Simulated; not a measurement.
A series of calculations on LiMg

## 1. Relaxation

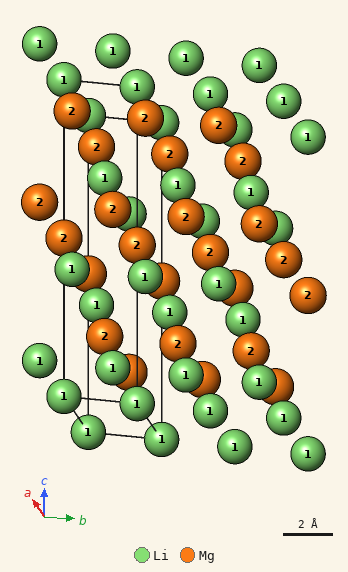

This is the input geometry for a relaxation of crystalline LiMg (set up in R-3m). A spheres-only model of the conventional cell (3 times the calculation's cell), repeated 2 × 3 × 1 with one cell outlined, seen from a free direction. Lengths and directions refer to the drawn axes.

Theory: DFT PBEsol, scalar-relativistic, plane waves, PAW.

The input:
```yaml
crystal:
  lattice:
    - [1.5457510101, 0.8924397618, 5.0810520986]
    - [-1.5457510101, 0.8924397618, 5.0810520986]
    - [0.0, -1.7848795236, 5.0810520986]
  atoms:
    - { symbol: Li, position: [0.0, 0.0, 0.0] }
    - { symbol: Mg, position: [0.5, 0.5, 0.5] }
basis:
  ecutwfc: 420
kpoints:
  mp_grid: { grid: [15, 15, 15] }
hamiltonian:
  xc: pbesol
scf:
  occupations: { method: gaussian, width: 0.1 }
output:
  forces: true
  stress: true
  eigenvalues: true
relax:
  adjacent_minimum: "off"
  f_tol: 0.005
  max_steps: 80
  cell: { stress_tol: 0.05 }
```

**Predict the outcome.**

The atoms keep their places relative to the cell (all moves are under 0.005 Å). The volume changes by −0.9 %, with a = b 3.092 → 3.097 Å (+0.2 %), c 15.243 → 15.051 Å (−1.3 %). Some distances before and after: Li1–Mg2 3.105 → 3.080 Å, Mg2–Mg2 3.092 → 3.097 Å, Li1–Li1 3.092 → 3.097 Å. The space group stays R-3m (No. 166). After 2 accepted moves (3 points after the start) the energy has fallen by 0.6 meV per atom. All forces vanish by symmetry, so only the cell relaxes. The pressure goes from −0.19 to 0.00 GPa. At 1 point the geometry stayed and the basis and grid were re-selected for the new cell (energy shift of less than 0.05 meV per atom at most each time).

After the run, drawn alike:

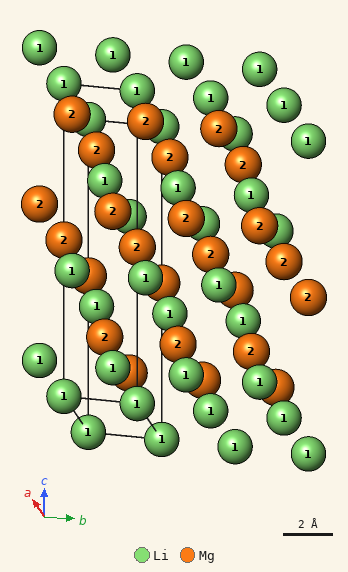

## 2. Relaxation

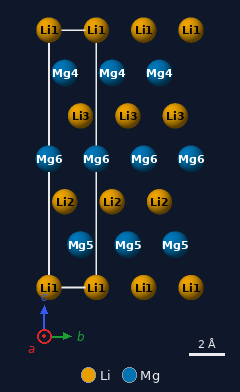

Solid LiMg (set up in R-3m), before the relaxation. Style: spheres-only. Shown: the cell of the calculation, repeated 1 × 3 × 1 with one cell outlined, along the a axis.

Case: biaxial strain in the a-b plane of +2.0 %; c and atoms relaxed.

Theory: DFT PBEsol, scalar-relativistic, plane waves, PAW.

Input
```yaml
crystal:
  lattice:
    - [3.1585323281, 0.0, 0.0]
    - [-1.5792661641, 2.7353692348, 0.0]
    - [0.0, 0.0, 14.8706447513]
  atoms:
    - { symbol: Li, position: [0.0, 0.0, 0.0] }
    - { symbol: Li, position: [0.6666666667, 0.3333333333, 0.3333333333] }
    - { symbol: Li, position: [0.3333333333, 0.6666666667, 0.6666666667] }
    - { symbol: Mg, position: [0.6666666667, 0.3333333333, 0.8333333333] }
    - { symbol: Mg, position: [0.3333333333, 0.6666666667, 0.1666666667] }
    - { symbol: Mg, position: [0.0, 0.0, 0.5] }
basis:
  ecutwfc: 420
kpoints:
  mp_grid: { grid: [15, 15, 4] }
hamiltonian:
  xc: pbesol
scf:
  occupations: { method: gaussian, width: 0.1 }
output:
  forces: true
  stress: true
  eigenvalues: true
relax:
  adjacent_minimum: "off"
  f_tol: 0.008
  max_steps: 40
  cell: { stress_tol: 0.015, fix: [a, b, gamma] }
```

> Predict the outcome.

No atom moves by more than 0.005 Å relative to the cell. Cell: a = b unchanged at 3.159 Å, c 14.871 → 14.969 Å (+0.7 %). Volume +0.7 %. Some distances before and after: Li1–Mg4 3.077 → 3.090 Å. The space group stays R-3m (No. 166). After 2 accepted moves (3 points after the start) the energy has fallen by 0.1 meV per atom. All forces vanish by symmetry, so only the cell relaxes. The pressure goes from −0.72 to −0.85 GPa. At 1 point the geometry stayed and the basis and grid were re-selected for the new cell (energy shift of less than 0.05 meV per atom at most each time). The run took of the order of 110 core-seconds on a shared host.

## 3. Series

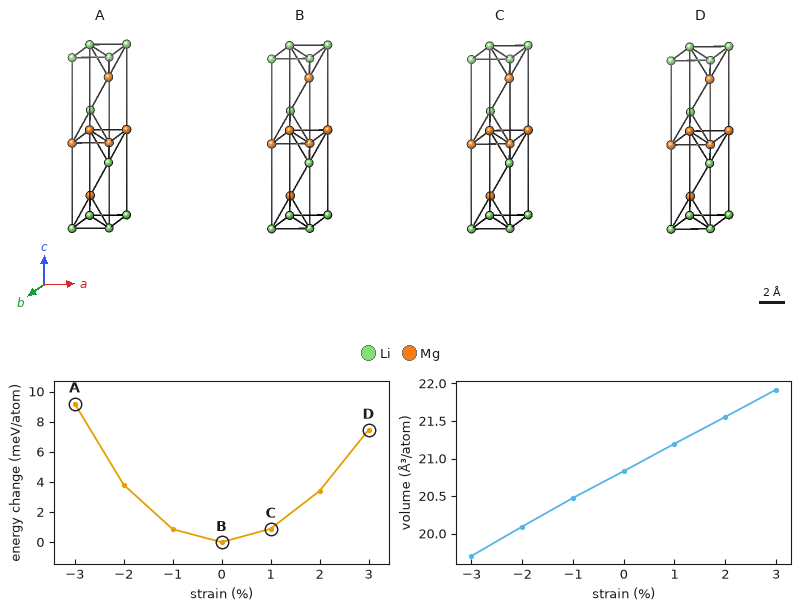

Members of a series of calculations on crystalline LiMg (set up in R-3m), marked on the first curve. The picture is a ball-and-stick view of the cell of the calculation, seen from a free direction.

These are results of DFT PBEsol, scalar-relativistic, plane waves, PAW, not measurements. Settings: plane-wave cutoff 420 eV; k-point mesh 15 × 15 × 4; occupations gaussian; smearing width 0.1 eV; no spin polarisation.

> Describe the series.

Biaxial strain in the a–b plane, c and atoms relaxed. A (strain −3.0 %): energy change 9.2 meV/atom, volume 19.70 Å³ per atom. B (strain 0.0 %): energy change 0.0 meV/atom, volume 20.83 Å³ per atom. C (strain 1.0 %): energy change 0.9 meV/atom, volume 21.20 Å³ per atom. D (strain 3.0 %): energy change 7.5 meV/atom, volume 21.92 Å³ per atom. The rest compares A with D. The drawn cell changes as follows: a = b 3.004 → 3.189 Å (+6.2 %), c 15.129 → 14.927 Å (−1.3 %); the volume changes by +11.2 %. Near-neighbour distances before and after: Mg–Mg 3.004 → 3.189 Å, Li–Li 3.004 → 3.189 Å, Li–Mg 3.060 → 3.095 Å.
